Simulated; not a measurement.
Structure data:

```
Na Mg F
1.0
     3.83231    0.00000    0.00000
     0.00000    3.83231    0.00000
     0.00000    0.00000    3.89158
Na Mg F
1 1 3
Direct
  0.00000 0.00000 0.00000
  0.50000 0.50000 0.50000
  0.50000 0.50000 0.00000
  0.50000 0.00000 0.50000
  0.00000 0.50000 0.50000
```

Question: Interpret the file: composition, symmetry and coordination.

Answer: The solid is NaMgF₃. Strictly the space group is P4/mmm (No. 123, within 0.01 Å). It is a distorted form of a primitive cubic structure, space group Pm-3m (No. 221) within 0.25 Å: cubic perovskite. Cell content: 1 Na, 1 Mg, 3 F, that is 1 formula unit. Around each Na lie twelve F in a cuboctahedral arrangement at 2.71 to 2.73 Å. Mg is coordinated by six F in an octahedral arrangement at 1.92 to 1.95 Å. Each F has four Na and two Mg in a distorted octahedral arrangement (2.71 to 2.73 Å to Na, 1.92 to 1.95 Å to Mg). The bonds build a three-dimensional framework.

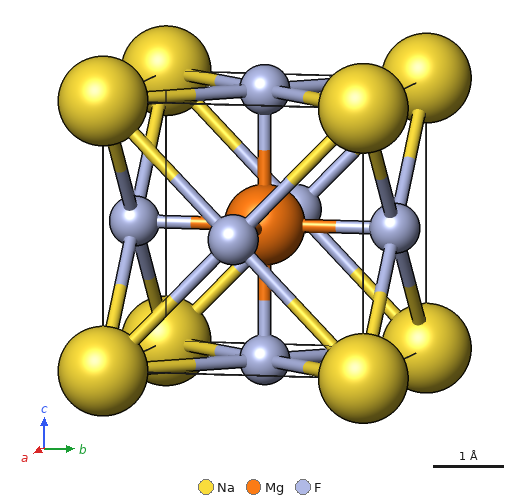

Structure drawing (ball-and-stick), viewed slightly off an axis. The unit cell is drawn as a box. Colours: sodium yellow, magnesium orange, fluorine light blue.

The structure was taken from a structure listed in the Materials Project. The cell was then strained or its atoms displaced on purpose. It went into a calculation with the program.

At this level of theory the cell isn't at rest (compressed, at 7 GPa), so its distances can differ from those at equilibrium, the more so the softer the solid.

Time and hardware: the PBE single point behind this (5 atoms in its input) took 2.6 s of wall time on one thread (processor not recorded). The program was a development build.
